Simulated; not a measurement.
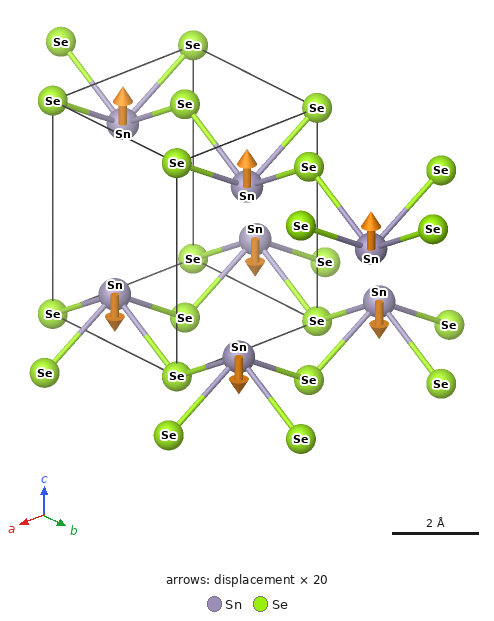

A symmetric starting cell of SnSe (made from another compound by putting Se in place of O). The orange arrows show how the atoms are displaced (without the part that the change of the cell carries along), magnified 20 times. Besides, the cell is strained by +0.6 % along c and +2.1 % across it (volume +4.7 %). A ball-and-stick model of the cell of the calculation, repeated 1 × 2 × 1 with one cell outlined, seen from a free direction.

Level of theory: DFT PBEsol, scalar-relativistic, plane waves, PAW. Settings: plane-wave cutoff 420 eV; k-point mesh 10 × 10 × 8; occupations gaussian; smearing width 0.1 eV; no spin polarisation.

### How are the atoms displaced, and what does the calculation give?

The Sn atoms are displaced by 0.05 Å relative to the cell. No relaxation follows. The starting cell wasn't computed here and needn't be at equilibrium, so the pressure needn't be due to the change alone. The pressure is 15.3 GPa (not all of it need come from the change, since the unchanged cell can be under pressure at this level too). The principal stresses (compression positive) are 7.7 GPa along c and 19.1 GPa across it. The largest forces, 2.7 eV/Å, act on 2 Sn atoms of the calculation's cell. The forces point straight back along the displacements (cosine −1.00). Among the bonded contacts that change: Se–Sn 2.575 → 2.592 Å. The space group stays P4/nmm (No. 129).

Timing: the PBEsol single point behind this (4 atoms in its input) needed 47 s of wall time on one thread (processor not recorded). The command was `dft run input.yaml --threads 1 --pin off --max-ram 1331MiB --backend cpu --events-out ev --progress --plain --runs-dir out`. The program was a development build.
